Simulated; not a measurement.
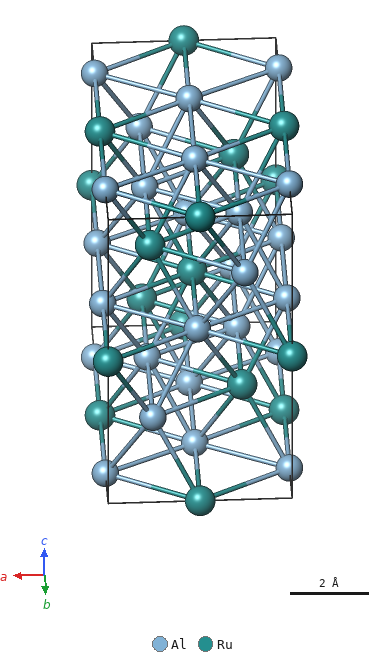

Phonons of crystalline Al2Ru, at the zone centre. Style: ball-and-stick. Shown: the conventional cell (4 times the calculation's cell), from a free direction. Lengths and directions refer to the drawn axes.

Method: DFT PBE, scalar-relativistic, plane waves, PAW.

The input:
```yaml
crystal:
  lattice:
    - [0.0, 4.0263576822, 4.4177537624]
    - [2.3687801258, 0.0, 4.4177537624]
    - [2.3687801258, 4.0263576822, 0.0]
  atoms:
    - { symbol: Al, position: [0.0790556925, 0.4209443075, 0.0790556925] }
    - { symbol: Al, position: [0.4209443075, 0.0790556925, 0.4209443075] }
    - { symbol: Al, position: [0.1709443075, 0.8290556925, 0.1709443075] }
    - { symbol: Al, position: [0.8290556925, 0.1709443075, 0.8290556925] }
    - { symbol: Ru, position: [0.75, 0.75, 0.75] }
    - { symbol: Ru, position: [0.5, 0.5, 0.5] }
basis:
  ecutwfc: 420
kpoints:
  mp_grid: { grid: [10, 10, 10] }
hamiltonian:
  xc: pbe
scf:
  occupations: { method: gaussian, width: 0.01 }
output:
  eigenvalues: true
phonons:
  method: dfpt
  eigenvectors: true
```

Launched with:
```bash
dft run input.yaml --threads 2 --pin off --max-ram 6144MiB --backend cpu --events-out ev --progress --plain --runs-dir out
```

Frequencies are those without the non-analytic (LO–TO) term.

> Give the spectrum at this point.

The calculation's cell holds 6 atoms, so there are 15 optical modes, in 15 levels. The optical modes span 2B₃u + 3B₃g + 2B₂g + 3B₁g + B₂u + 2B₁u + A_g + A_u. No level is unstable.

```json
{"level": "1", "symmetry": "B₃u", "frequency (cm⁻¹)": "127", "activity": "infrared-active"}
{"level": "2", "symmetry": "B₃g", "frequency (cm⁻¹)": "174", "activity": "Raman-active"}
{"level": "3", "symmetry": "B₂g", "frequency (cm⁻¹)": "203", "activity": "Raman-active"}
{"level": "4", "symmetry": "B₁g", "frequency (cm⁻¹)": "219", "activity": "Raman-active"}
{"level": "5", "symmetry": "B₂u", "frequency (cm⁻¹)": "231", "activity": "infrared-active"}
{"level": "6", "symmetry": "B₂g", "frequency (cm⁻¹)": "234", "activity": "Raman-active"}
{"level": "7", "symmetry": "B₃g", "frequency (cm⁻¹)": "238", "activity": "Raman-active"}
{"level": "8", "symmetry": "B₁u", "frequency (cm⁻¹)": "258", "activity": "infrared-active"}
{"level": "9", "symmetry": "B₃u", "frequency (cm⁻¹)": "288", "activity": "infrared-active"}
{"level": "10", "symmetry": "A_g", "frequency (cm⁻¹)": "336", "activity": "Raman-active"}
{"level": "11", "symmetry": "A_u", "frequency (cm⁻¹)": "341", "activity": "silent"}
{"level": "12", "symmetry": "B₁g", "frequency (cm⁻¹)": "369", "activity": "Raman-active"}
{"level": "13", "symmetry": "B₁u", "frequency (cm⁻¹)": "379", "activity": "infrared-active"}
{"level": "14", "symmetry": "B₃g", "frequency (cm⁻¹)": "403", "activity": "Raman-active"}
{"level": "15", "symmetry": "B₁g", "frequency (cm⁻¹)": "457", "activity": "Raman-active"}
```

The modes drawn as arrows, 6 of the levels:

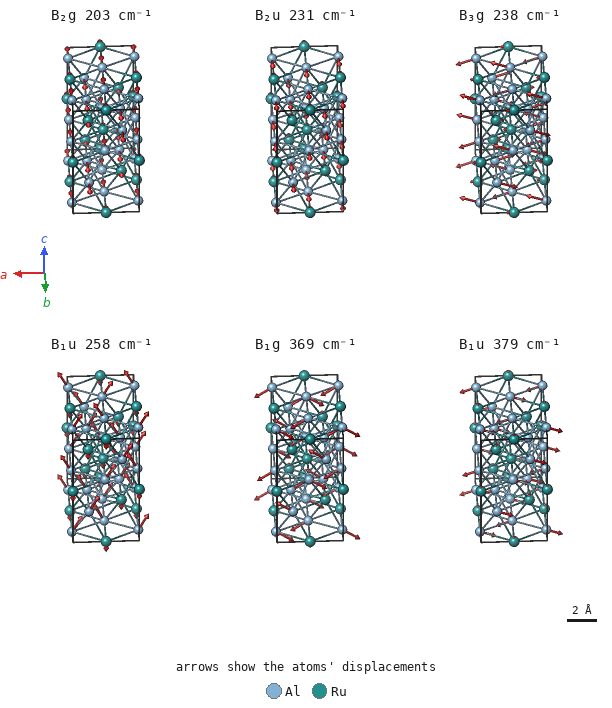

A run of the PBE phonon calculation behind this took 2.2 min of wall time on 2 threads of Intel Xeon 6975P-C (Granite Rapids), with a peak memory of 2.3 GiB. The host was shared, and the program was a development build.
